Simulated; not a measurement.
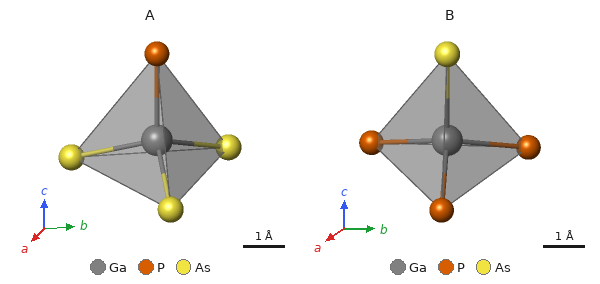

Coordination polyhedra in Ga2AsP (R3m). Continuous shape measures are computed against ideal polyhedra (0 is ideal; above about 3 the distortion is strong). The structure is a calculation's input; it may be strained or unrelaxed.

> Name each polyhedron.

A. Ga2 site, GaPAs3: an essentially ideal tetrahedron (coordination number 4, S = 0.01; next best see-saw, S = 9.6); mean bond 2.41 Å.
B. Ga1 site, GaP3As: an essentially ideal tetrahedron (coordination number 4, S = 0.01; next best see-saw, S = 9.6); mean bond 2.41 Å.

The PBE single point behind this (16 atoms in its input) took 13 s (wall time) on 4 threads (processor not recorded). The program was a development build.
